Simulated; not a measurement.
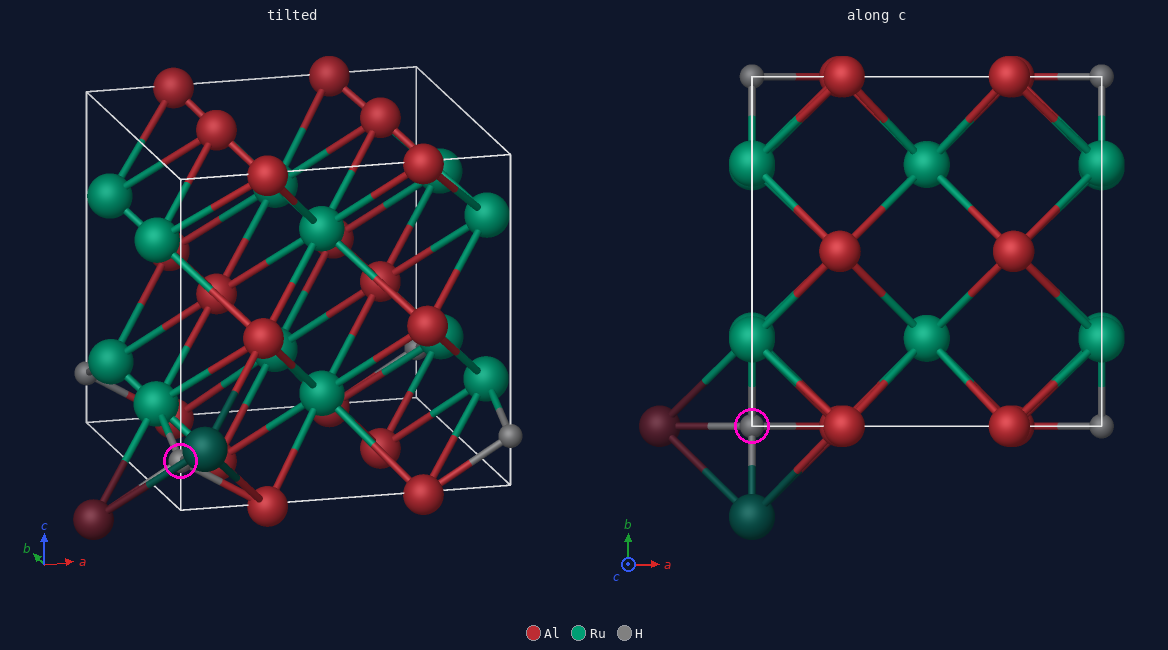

Shown here is a ball-and-stick view of the crystal, taken slightly off an axis and along the c axis. The edges of the conventional unit cell are marked. The neighbours of the ringed atom that lie outside the box are added in fainter colours.

Formula?

Al₈HRu₈. The cell holds 8 Al, 1 H, 8 Ru, counting shared atoms by their share.

Look at the ringed atom: what is it and what does it bond to?

It is the only hydrogen atom in the cell, bonded to two Al and two Ru.

Which Bravais lattice does it have?

Primitive orthorhombic.

Give the space group.

Pmm2 (No. 25).

What is the topology of the bonding, in broad terms?

The bonds build a three-dimensional framework.

Starting structure: a structure listed in the Materials Project, repeated into a supercell with a point defect put in. Later steps of the study changed the cell or its atoms. An electronic-structure calculation with the program was run on it.

Time and hardware: a run of the PBEsol path search behind this (17 atoms in its input) took 3 min of wall time on 4 threads of Intel Xeon 6975P-C (Granite Rapids), with a peak memory of 2.7 GiB. The host was shared, and the program was a development build.
